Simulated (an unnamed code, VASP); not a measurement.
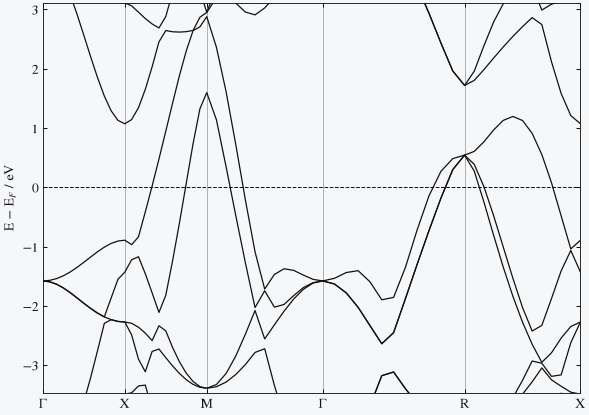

Band structure. Energies are counted from the Fermi level.

Which of these calculations gave it?
A. rocksalt NaI, space group Fm-3m, 2 atoms in the primitive cell (cubic a = 6.473 Å); PBEsol
B. CsCl-type ScRu, space group Pm-3m, 2 atoms in the cell, volume scaled by a factor 0.8 (cubic a = 2.973 Å); LDA+U
C. Al₂O₃, space group P-3m1, 5 atoms in the cell (a = 3.017 Å, c = 7.575 Å (hexagonal axes)); HSE06

Answer. B. A metal: 3 bands cross the Fermi level along this path. Bands cross the Fermi level on X–M, M–Γ, Γ–R and R–X, and not on Γ–X. A simple cubic lattice: the path Γ–X–M–Γ–R–X runs through the special points of its Brillouin zone.

Method: LDA, Ru d U = 6.2 eV, Sc d U = 5 eV, all-electron LAPW, inner shells corrected to Dirac's equation, no spin polarisation, no spin-orbit coupling, 8×8×8 k mesh, Methfessel-Paxton smearing of 0.025 eV (unnamed code).

U is the effective U less J, on atomic orbitals that reach past the spheres. U without spin polarisation on a metal has little footing. The U is typed as a test and isn't derived for this compound. The k mesh is thin for a metal, so its Fermi level is uncertain. The cell is at 52 GPa in this functional. Bands are joined in order of energy, so crossings between the computed points show as kinks or gaps.

Wall times: PBEsol band structure in the unnamed code (2 atoms), 12 s on one thread of Intel Xeon Platinum 8488C (Sapphire Rapids); LDA+U band structure in the unnamed code (2 atoms), 19 s on one thread of Intel Xeon Platinum 8259CL (Skylake/Cascade Lake). The hosts were shared, and the unnamed code was a development build.
